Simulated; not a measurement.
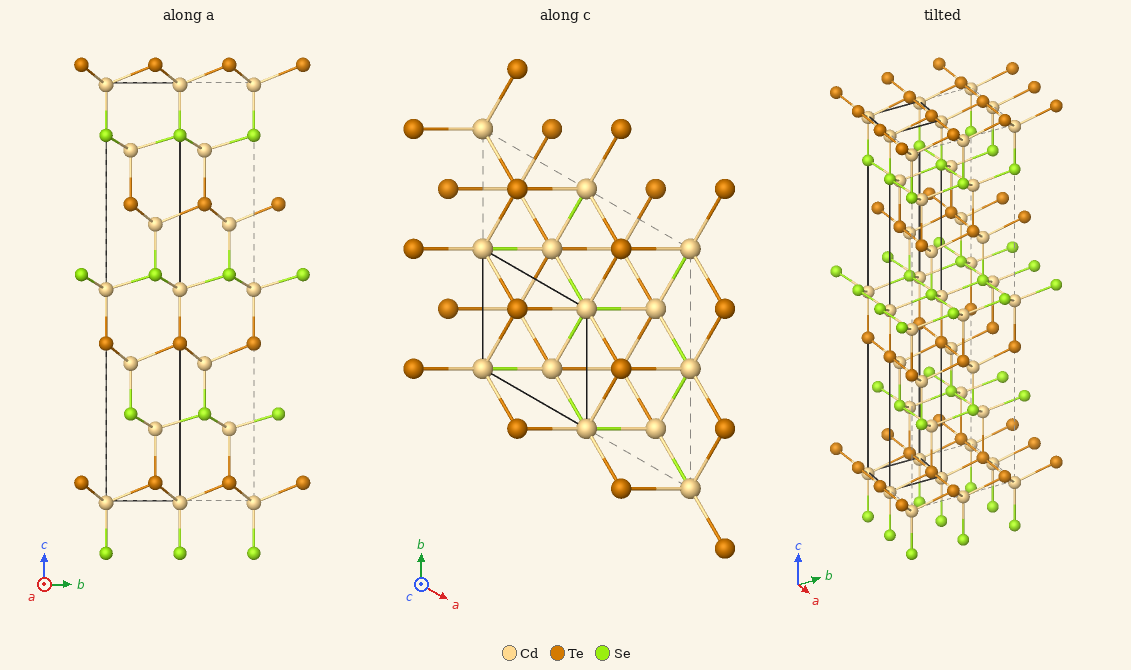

Drawn in the ball-and-stick manner and seen along the a axis, along the c axis and slightly off an axis. The solid frame is a single conventional unit cell within a 2×2×1 block. A few atoms beyond the faces are included.

Notes on the structure:

Its composition is Cd2TeSe. Symmetry: R3m (No. 160), rhombohedral (trigonal R) lattice. Atoms per cell: 12 (6 Cd, 3 Te, 3 Se). Around each Te lie four Cd in a tetrahedral arrangement. The neighbours of Se are four Cd in a tetrahedral arrangement. Cd takes two kinds of site: 3a with three Te and one Se in a tetrahedral arrangement; 3a with three Se and one Te in a tetrahedral arrangement. The bonds build a three-dimensional framework.

The initial geometry was a structure listed in the Materials Project. Earlier steps of the study may have refined or changed the cell and positions. The program was used for an electronic-structure calculation on it.

Run time: the run behind this (4 atoms in its input, 3 SCF iterations) took 2 min of wall time on one thread (processor not recorded). Launch command: `dft run input.yaml --threads 1 --pin off --max-ram 2560MiB --backend cpu --events-out ev --progress --plain --runs-dir out`. The program was a development build.
